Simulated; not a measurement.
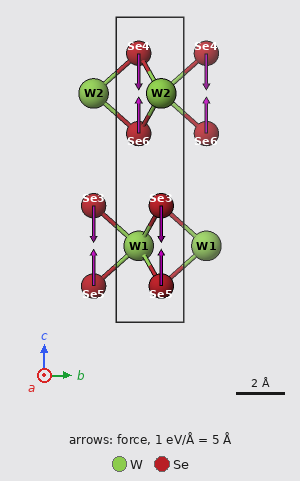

Starting geometry of crystalline WSe2 (built on the database structure type) with the computed forces as purple arrows. The picture is a ball-and-stick view of the cell of the calculation, seen along the a axis.

Computed with DFT, r2SCAN+rVV10, plane waves, PAW. Settings: plane-wave cutoff 500 eV; k-point mesh 12 × 12 × 2; occupations fermi dirac; smearing width 0.02 eV; no spin polarisation; cell and atoms relaxed; force threshold 0.005 eV/Å.

Q: What follows when this structure is relaxed?

A: It isn't relaxed: the largest force vector, on Se atoms, is 0.31 eV/Å. The atoms end up moving mostly along the starting forces (cosine between the two patterns 1.00). Over 3 accepted moves (5 points after the start) the energy falls by 38.4 meV per cell of the calculation. Largest force component: 0.31 eV/Å at the start, 0.0034 eV/Å at the end. The pressure goes from 0.58 to 0.02 GPa. The line search rejected the trial step at point 1 of the run, counted from 0. The SCF was repeated once at an unchanged geometry on a basis and grid sized afresh for the cell, which shifted the energy by 1.0 meV per cell of the calculation at most. The largest moves relative to the cell, 0.069 Å, are those of Se4 and Se5. Se5 goes along +c. By element the largest moves are Se 0.069 Å, W 0.003 Å. The drawn cell changes as follows: a = b 3.279 → 3.300 Å (+0.6 %), c 12.793 → 13.150 Å (+2.8 %); the volume changes by +4.1 %. The space group (tolerance 0.01 Å) goes from P6_3/mmc (No. 194) to P-3m1 (No. 164). Cost: 46 s on 4 threads of Arm Neoverse V2, with other jobs on the host, peak memory 0.96 GiB.
